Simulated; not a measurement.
Given this structure:

```yaml
crystal:
  lattice:
    - [4.41489, 0.00000, 0.00000]
    - [0.00000, 4.41489, 0.00000]
    - [0.00000, 0.00000, 4.41489]
  atoms:
    - { symbol: Mg, position: [0.00000, 0.00000, 0.00000] }
    - { symbol: O, position: [0.50000, 0.00000, 0.00000] }
    - { symbol: Mg, position: [0.00000, 0.50000, 0.50000] }
    - { symbol: O, position: [0.50000, 0.50000, 0.50000] }
    - { symbol: Mg, position: [0.50000, 0.00000, 0.50000] }
    - { symbol: O, position: [0.00000, 0.00000, 0.50000] }
    - { symbol: Mg, position: [0.50000, 0.50000, 0.00000] }
    - { symbol: O, position: [0.00000, 0.50000, 0.00000] }
```

> Summarise the structure in words.

The stoichiometry is MgO. The symmetry is that of Fm-3m (No. 225), on a face-centred cubic lattice. The arrangement is known as rock salt (NaCl type). Content of the cell: 4 Mg, 4 O (Z = 4). The polyhedra are MgO6 octahedra; they share corners and edges. Each Mg atom is coordinated by six O in an octahedral arrangement at 2.21 Å. O is linked to six Mg in an octahedral arrangement at 2.21 Å. The bonds build a three-dimensional framework.

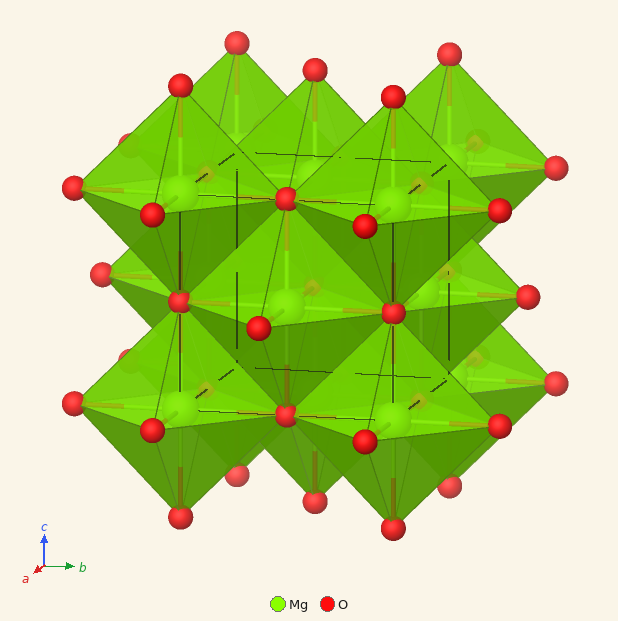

A polyhedral rendering, viewed slightly off an axis. Lines trace the edges of the conventional unit cell. A few atoms beyond the faces are included. Colours: magnesium green, oxygen red.

Its origin is a measured structure from the Crystallography Open Database. The cell was then strained or its atoms displaced on purpose. The program was used for an electronic-structure calculation on it.

At this level of theory the cell isn't at rest (stretched, at -18 GPa), so its distances can differ from those at equilibrium, the more so the softer the solid.

The r2SCAN single point behind this (2 atoms in its input) took 4.1 s on one thread (processor not recorded). Launch command: `dft run input.yaml --threads 1 --pin off --max-ram 1331MiB --backend cpu --events-out ev --progress --plain --runs-dir out`. The program was a development build.
